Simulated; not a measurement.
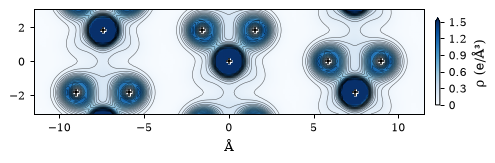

The valence charge density (pseudo) on a plane through atoms (crosses mark nuclei in the plane).

The calculation used DFT PBE, scalar-relativistic, plane waves, PAW.

Candidates:
A. MoS₂, a = 3.19 Å, b = 3.19 Å, c = 22.31 Å, α = 90.00°, β = 90.00°, γ = 120.00°. Space group R3m; a cell that goes back to a database of computed crystals (as listed there, or changed since), not necessarily the ambient phase; computed without spin polarisation.
B. CuMo₁₃S₂₆ (cell charge +1, with a compensating background) (cell with a defect), a = 9.96 Å, b = 9.96 Å, c = 9.96 Å, α = 70.38°, β = 70.38°, γ = 70.38°. The program warned that a starting moment wasn't kept; spin-polarised, but the moments vanished.
C. TiAl₃, a = 3.85 Å, b = 3.85 Å, c = 8.62 Å, α = 90.00°, β = 90.00°, γ = 90.00°. Space group I4/mmm; a cell that goes back to a database of computed crystals (as listed there, or changed since), not necessarily the ambient phase; computed without spin polarisation.

Question: Which system is this?

Answer: Candidate A: MoS₂ on the (110) plane of the conventional cell, which holds Mo and S. Mo–S (2.41 Å): ρ at the midpoint is about 0.6 e/Å³.

Wall time of the runs: PBE relaxation (40 atoms), 2.8 min on 4 threads; PBE cell relaxation (2 runs, 3 to 4 atoms), 82 s to 4.6 min each on one thread. They ran on various AMD EPYC, Arm Neoverse and Intel Xeon processors. The times give a sense of scale, and aren't a controlled comparison. The hosts were shared with other jobs. The program was a development build.
